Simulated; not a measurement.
Density-of-states calculation of YbNi2B2C (part 1 of 2)

- system: YbNi2B2C (I4/mmm, 6 atoms in the cell)
- method: DFT PBE, spin-orbit coupling, plane waves, PAW

The structure derives from a Materials Project entry. Figures and captions count atoms from 1; the log counts them from 0 in places.

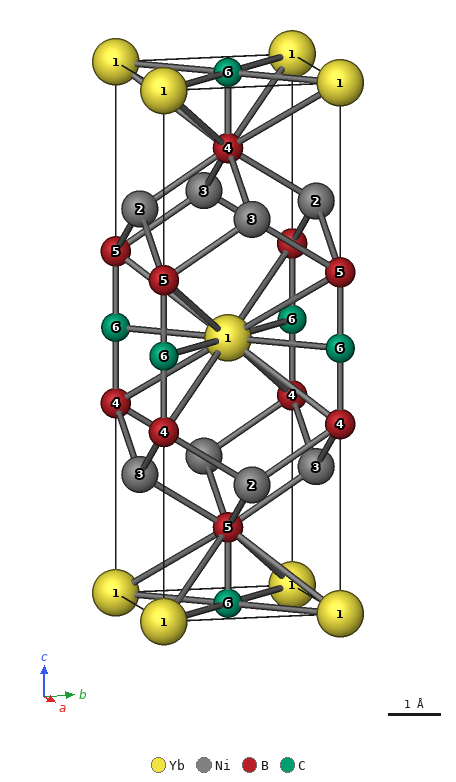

The input geometry (ball-and-stick view of the cell 2 times as large as that of the calculation, set on its symmetry axes, seen slightly off an axis; atoms are numbered from 1 in the order of the input).

Input file
```yaml
crystal:
  lattice:
    - [-1.7630460472, 1.7630460472, 5.1914991499]
    - [1.7630460472, -1.7630460472, 5.1914991499]
    - [1.7630460472, 1.7630460472, -5.1914991499]
  atoms:
    - { symbol: Yb, position: [0.0, 0.0, 0.0] }
    - { symbol: Ni, position: [0.75, 0.25, 0.5] }
    - { symbol: Ni, position: [0.25, 0.75, 0.5] }
    - { symbol: B, position: [0.3570509409, 0.3570509409, 0.0] }
    - { symbol: B, position: [0.6429490591, 0.6429490591, 0.0] }
    - { symbol: C, position: [0.5, 0.5, 0.0] }
basis:
  ecutwfc: 420
  ecutrho_ratio: 4
kpoints:
  mp_grid: { grid: [16, 16, 16] }
hamiltonian:
  xc: pbe
scf:
  occupations: { method: gaussian, width: 0.05 }
output:
  forces: true
  stress: true
  eigenvalues: true
  populations: true
  hubbard: { sites: [{ species: Yb, l: f }] }
  dos: { projected: true, de: 0.02 }
magnetization:
  noncollinear: true
  spin_orbit: true
```

Command:
```bash
dft run input.yaml --threads 4 --pin off --max-ram 10240MiB --backend cpu --events-out ev --progress --plain --runs-dir out
```

Log
```
basis.fft_grid_basis auto: the FFT boxes are laid along the combinations [[1, 0, 1], [0, 1, 1], [0, 0, 1]] of the cell's own vectors, 3.526, 3.526 and 5.759 Å long. The dense box has 24×24×40 points. Along the cell's own vectors, as sized, it would have 40×40×40, 2.78 times as many. Of the 16 symmetry operations that the crystal satisfies within crystal.symmetry.tolerance (time reversal apart; of a slab, those that keep its plane) the dense box along the cell's own vectors carries 16, and the one as laid loses 12 of those. basis.fft_grid_basis: typed keeps the cell's own vectors: state it where this run's energies or levels are differenced outside the engine with another run's, or held beside a run that keeps those vectors.
Yb: projections on atomic orbitals take those of the free atom [Kr 4d10] 4f14 5s2 5p6 5d0 6s2, of charge +0.00 (hamiltonian.pseudopotentials.projection_atoms); the dataset's partial waves leave at most 1.3e-4 of an orbital's norm unspanned inside its sphere
Engine: dft, x86_64-unknown-linux-gnu
Pseudopotentials: kind: paw_fr
Pseudopotential: Yb, paw_fr, valence charge 24, recommended cutoff 420 eV (normal), Yb.paw#standard-fr
Pseudopotential: Ni, paw_fr, valence charge 18, recommended cutoff 420 eV (normal), Ni.paw#standard-fr
Pseudopotential: B, paw_fr, valence charge 3, recommended cutoff 420 eV (normal), B.paw#standard-fr
Pseudopotential: C, paw_fr, valence charge 4, recommended cutoff 420 eV (normal), C.paw#standard-fr
Functional definition: PBE
  parameter kappa = 0.804
  parameter beta = 0.06672455060314922
  exchange = pbe_x(kappa = kappa, mu = beta*pi^2/3)
  correlation = pbe_c(beta = beta)
non-collinear run that drives no moment, with spin-orbit: no starting moment large enough to seed its density (crystal.atoms[].spin), no starting occupations that ask for one, no magnetisation constraint and no magnetic field, so the semilocal B_xc is pinned to zero
Crystal: 6 atoms, lattice volume = 64.548 Å³
Basis set: ecut = 420 eV, 1289 PW (Γ), FFT grids on a1+a3, a2+a3, a3, exchange–correlation on 48×48×80 points (8 copies of the dense FFT grid, shifted against one another)
Bands: 84, of which v1, the nominal top of the filled ones, is band 70 counted from 1 (69 counted from 0)
Symmetry: 16 space group operations + 16 with time reversal
Magnetic group: BNS 139.532 (UNI 1192), of the structure as read, at distance tolerance 4.0e-5 Å
k-points: 349 of 4096
Projection manifold: j_resolved (fully-relativistic pseudo-atomic orbitals)
Non-local potential: Yb, projectors of the file, l = 0: 3, l = 1: 4, l = 2: 4, l = 3: 6
Non-local potential: Ni, projectors of the file, l = 0: 3, l = 1: 4, l = 2: 6, l = 3: 2
Non-local potential: B, projectors of the file, l = 0: 2, l = 1: 4, l = 2: 2
Non-local potential: C, projectors of the file, l = 0: 2, l = 1: 4, l = 2: 2
PAW form: soft (Blöchl's): semilocal exchange-correlation on the pseudo side does not see the compensation charge
PAW one-centre angular grid: Yb, 590 points (default); XC on 64 Gauss nodes
PAW one-centre angular grid: Ni, 590 points (default); XC on 64 Gauss nodes
PAW one-centre angular grid: B, 110 points (default); XC on 64 Gauss nodes
PAW one-centre angular grid: C, 110 points (default); XC on 64 Gauss nodes
Initial density: superposition of atomic densities (chi_scale 0.1, normalization cell, long waves kept (reshape's long-wave potential 0.17 eV rms))
Initial wavefunctions: pseudopotential atomic-orbital guess
Functional: x = pbe(κ = 0.804, μ = 0.2195149727645171), c = pbe(β = 0.06672455060314922)
SCF iter   1: F=—  HF=-26082.937229 eV  |F-HF|=—  |Δ(HF+E_count)|=         —  Δρ=9.63e-1  dr2=6.94e2  dr2_m=0.00e0 (ungated)  ethr=3.10e-3  |M|=0.00e0 ∫|m|=0.00e0 μB  |m|>n=0.0e0 m-floor=0.0e0 τ_xc=0.0e0  β_m=0.30  ⟨swp⟩=6.8  Hψ=78335  notcnv=0  defer=18
preconditioner: auto → Kerker (q_TF=auto, 2.765 Å⁻¹)  [metal: Δε(μ)=0.008 eV  Ē_g=10.395 eV  σ=0.050 eV  W_gap=0.09  n_scr=24 (ndim 8)  ℏωp=33.3 eV  f_vac=0.000  D(μ)=1.48/eV (n_scr^D=10)]
spin=Noncollinear: Kerker preconditioning applied to the charge; magnetization (m_x, m_y, m_z) channels mix plain (no charge-response kernel on spin).
SCF iter   2: F=—  HF=-26149.542935 eV  |F-HF|=—  |Δ(HF+E_count)|=    6.66e1  Δρ=5.25e-1  dr2=1.33e2  dr2_m=0.00e0 (ungated)  ethr=3.10e-3  |M|=0.00e0 ∫|m|=0.00e0 μB  |m|>n=0.0e0 m-floor=0.0e0 τ_xc=0.0e0  β_m=0.24  ⟨swp⟩=7.0  Hψ=55006  notcnv=0  defer=2424
SCF iter   3: F=—  HF=-26083.563391 eV  |F-HF|=—  |Δ(HF+E_count)|=    6.60e1  Δρ=2.77e-1  dr2=3.30e1  dr2_m=0.00e0 (ungated)  ethr=3.10e-3  |M|=0.00e0 ∫|m|=0.00e0 μB  |m|>n=0.0e0 m-floor=0.0e0 τ_xc=0.0e0  β_m=0.48  ⟨swp⟩=4.8  Hψ=47144  notcnv=0  defer=2796
SCF iter   4: F=—  HF=-26059.361142 eV  |F-HF|=—  |Δ(HF+E_count)|=    2.42e1  Δρ=2.67e-1  dr2=3.29e1  dr2_m=0.00e0 (ungated)  ethr=3.10e-3  |M|=0.00e0 ∫|m|=0.00e0 μB  |m|>n=0.0e0 m-floor=0.0e0 τ_xc=0.0e0  β_m=0.41  ⟨swp⟩=4.5  Hψ=43475  notcnv=0  defer=2840
SCF iter   5: F=—  HF=-26056.590536 eV  |F-HF|=—  |Δ(HF+E_count)|=    2.77e0  Δρ=5.83e-2  dr2=1.78e0  dr2_m=0.00e0 (ungated)  ethr=3.10e-3  |M|=0.00e0 ∫|m|=0.00e0 μB  |m|>n=0.0e0 m-floor=0.0e0 τ_xc=0.0e0  β_m=0.71  ⟨swp⟩=4.5  Hψ=32126  notcnv=0  defer=2914
SCF iter   6: F=—  HF=-26061.742925 eV  |F-HF|=—  |Δ(HF+E_count)|=    5.15e0  Δρ=1.54e-1  dr2=1.20e1  dr2_m=0.00e0 (ungated)  ethr=2.54e-3  |M|=0.00e0 ∫|m|=0.00e0 μB  |m|>n=0.0e0 m-floor=0.0e0 τ_xc=0.0e0  β_m=0.66  ⟨swp⟩=4.1  Hψ=41937  notcnv=0  defer=2754  recentre
SCF iter   7: F=—  HF=-26057.608763 eV  |F-HF|=—  |Δ(HF+E_count)|=    4.13e0  Δρ=9.47e-2  dr2=5.24e0  dr2_m=0.00e0 (ungated)  ethr=2.54e-3  |M|=0.00e0 ∫|m|=0.00e0 μB  |m|>n=0.0e0 m-floor=0.0e0 τ_xc=0.0e0  β_m=0.83  ⟨swp⟩=3.0  Hψ=34483  notcnv=0  defer=2852
SCF iter   8: F=—  HF=-26056.924047 eV  |F-HF|=—  |Δ(HF+E_count)|=   6.85e-1  Δρ=1.81e-1  dr2=2.29e1  dr2_m=0.00e0 (ungated)  ethr=2.54e-3  |M|=0.00e0 ∫|m|=0.00e0 μB  |m|>n=0.0e0 m-floor=0.0e0 τ_xc=0.0e0  β_m=0.86  ⟨swp⟩=4.8  Hψ=30267  notcnv=0  defer=2990  recentre
SCF iter   9: F=—  HF=-26056.522874 eV  |F-HF|=—  |Δ(HF+E_count)|=   4.01e-1  Δρ=2.73e-2  dr2=4.75e-1  dr2_m=0.00e0 (ungated)  ethr=2.54e-3  |M|=0.00e0 ∫|m|=0.00e0 μB  |m|>n=0.0e0 m-floor=0.0e0 τ_xc=0.0e0  β_m=0.73  ⟨swp⟩=3.3  Hψ=24349  notcnv=0  defer=2388
SCF iter  10: F=—  HF=-26056.518234 eV  |F-HF|=—  |Δ(HF+E_count)|=   4.64e-3  Δρ=1.39e-2  dr2=1.22e-1  dr2_m=0.00e0 (ungated)  ethr=6.79e-4  |M|=0.00e0 ∫|m|=0.00e0 μB  |m|>n=0.0e0 m-floor=0.0e0 τ_xc=0.0e0  β_m=0.60  ⟨swp⟩=2.4  Hψ=20726  notcnv=0  defer=2420
SCF iter  11: F=—  HF=-26056.509445 eV  |F-HF|=—  |Δ(HF+E_count)|=   8.79e-3  Δρ=5.18e-3  dr2=1.40e-2  dr2_m=0.00e0 (ungated)  ethr=1.75e-4  |M|=0.00e0 ∫|m|=0.00e0 μB  |m|>n=0.0e0 m-floor=0.0e0 τ_xc=0.0e0  β_m=0.80  ⟨swp⟩=1.9  Hψ=19893  notcnv=0  defer=2448
SCF iter  12: F=—  HF=-26056.507348 eV  |F-HF|=—  |Δ(HF+E_count)|=   2.10e-3  Δρ=3.07e-3  dr2=5.52e-3  dr2_m=0.00e0 (ungated)  ethr=2.00e-5  |M|=0.00e0 ∫|m|=0.00e0 μB  |m|>n=0.0e0 m-floor=0.0e0 τ_xc=0.0e0  β_m=0.68  ⟨swp⟩=1.3  Hψ=14492  notcnv=0  defer=2448
SCF iter  13: F=—  HF=-26056.508345 eV  |F-HF|=—  |Δ(HF+E_count)|=   9.97e-4  Δρ=8.35e-3  dr2=4.92e-2  dr2_m=0.00e0 (ungated)  ethr=7.89e-6  |M|=0.00e0 ∫|m|=0.00e0 μB  |m|>n=0.0e0 m-floor=0.0e0 τ_xc=0.0e0  β_m=0.42  ⟨swp⟩=2.0  Hψ=21837  notcnv=0  defer=2448  recentre
SCF iter  14: F=—  HF=-26056.507233 eV  |F-HF|=—  |Δ(HF+E_count)|=   1.11e-3  Δρ=4.26e-3  dr2=1.30e-2  dr2_m=0.00e0 (ungated)  ethr=7.89e-6  |M|=0.00e0 ∫|m|=0.00e0 μB  |m|>n=0.0e0 m-floor=0.0e0 τ_xc=0.0e0  β_m=0.26  ⟨swp⟩=1.1  Hψ=13360  notcnv=0  defer=2448
SCF iter  15: F=—  HF=-26056.506869 eV  |F-HF|=—  |Δ(HF+E_count)|=   3.64e-4  Δρ=1.61e-3  dr2=1.93e-3  dr2_m=0.00e0 (ungated)  ethr=7.89e-6  |M|=0.00e0 ∫|m|=0.00e0 μB  |m|>n=0.0e0 m-floor=0.0e0 τ_xc=0.0e0  β_m=0.63  ⟨swp⟩=1.1  Hψ=13381  notcnv=0  defer=2448
SCF iter  16: F=—  HF=-26056.506820 eV  |F-HF|=—  |Δ(HF+E_count)|=   4.94e-5  Δρ=8.07e-4  dr2=4.71e-4  dr2_m=0.00e0 (ungated)  ethr=2.76e-6  |M|=0.00e0 ∫|m|=0.00e0 μB  |m|>n=0.0e0 m-floor=0.0e0 τ_xc=0.0e0  β_m=0.44  ⟨swp⟩=1.4  Hψ=13649  notcnv=0  defer=2448
SCF iter  17: F=—  HF=-26056.506799 eV  |F-HF|=—  |Δ(HF+E_count)|=   2.05e-5  Δρ=6.75e-5  dr2=2.62e-6  dr2_m=0.00e0 (ungated)  ethr=6.73e-7  |M|=0.00e0 ∫|m|=0.00e0 μB  |m|>n=0.0e0 m-floor=0.0e0 τ_xc=0.0e0  β_m=0.44  ⟨swp⟩=1.4  Hψ=13754  notcnv=0  defer=2448
SCF iter  18: F=—  HF=-26056.506800 eV  |F-HF|=—  |Δ(HF+E_count)|=   7.61e-7  Δρ=5.39e-5  dr2=1.64e-6  dr2_m=0.00e0 (ungated)  ethr=3.74e-9  |M|=0.00e0 ∫|m|=0.00e0 μB  |m|>n=0.0e0 m-floor=0.0e0 τ_xc=0.0e0  β_m=0.72  ⟨swp⟩=2.3  Hψ=25874  notcnv=0  defer=2442
SCF iter  19: F=—  HF=-26056.506800 eV  |F-HF|=—  |Δ(HF+E_count)|=   3.39e-8  Δρ=1.57e-5  dr2=2.25e-7  dr2_m=0.00e0 (ungated)  ethr=2.34e-9  |M|=0.00e0 ∫|m|=0.00e0 μB  |m|>n=0.0e0 m-floor=0.0e0 τ_xc=0.0e0  β_m=0.68  ⟨swp⟩=2.6  Hψ=22295  notcnv=0  defer=2442
SCF iter  20: F=-26056.506800 eV  HF=-26056.506800 eV  |F-HF|=1.23e-7  |Δ(HF+E_count)|=   3.51e-8  Δρ=1.22e-5  dr2=9.54e-8  dr2_m=0.00e0 (ungated)  ethr=1.43e-10  |M|=0.00e0 ∫|m|=0.00e0 μB  |m|>n=0.0e0 m-floor=0.0e0 τ_xc=0.0e0  ⟨swp⟩=13.5  Hψ=92012  notcnv=0
SCF 1 converged in 20 iterations: F = -26056.506800 eV  dr2 = 9.54e-8
  greatest PAW one-centre occupation: 1.000 electrons in one spin orbital (limit 2), on the Ni atom at site 2 (counted from 0), in its partial waves of l = 1
```

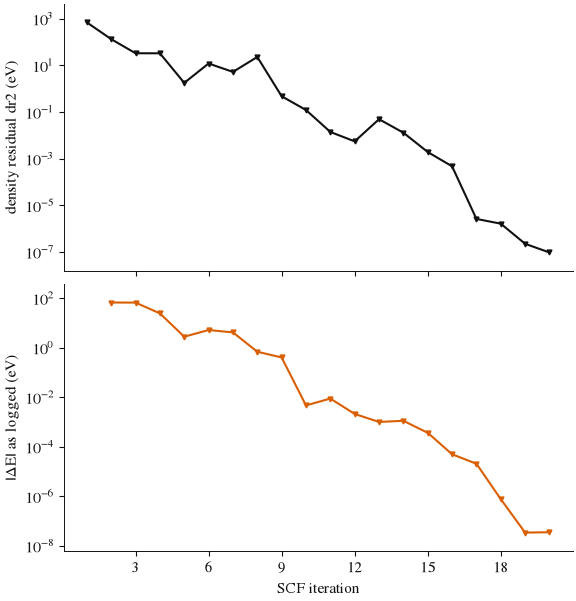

Convergence of the self-consistent field: density residual dr2 and size of the energy change against the SCF iteration. The residual falls unevenly and jumps up by a factor of two or more 3 times on the way down.

Cost: the PBE single point with spin-orbit coupling behind this (6 atoms in its input) took 5.1 min on 4 threads of Intel Xeon at 2.7 GHz, with a peak memory of 2.8 GiB. The host was shared, and the program was a development build.
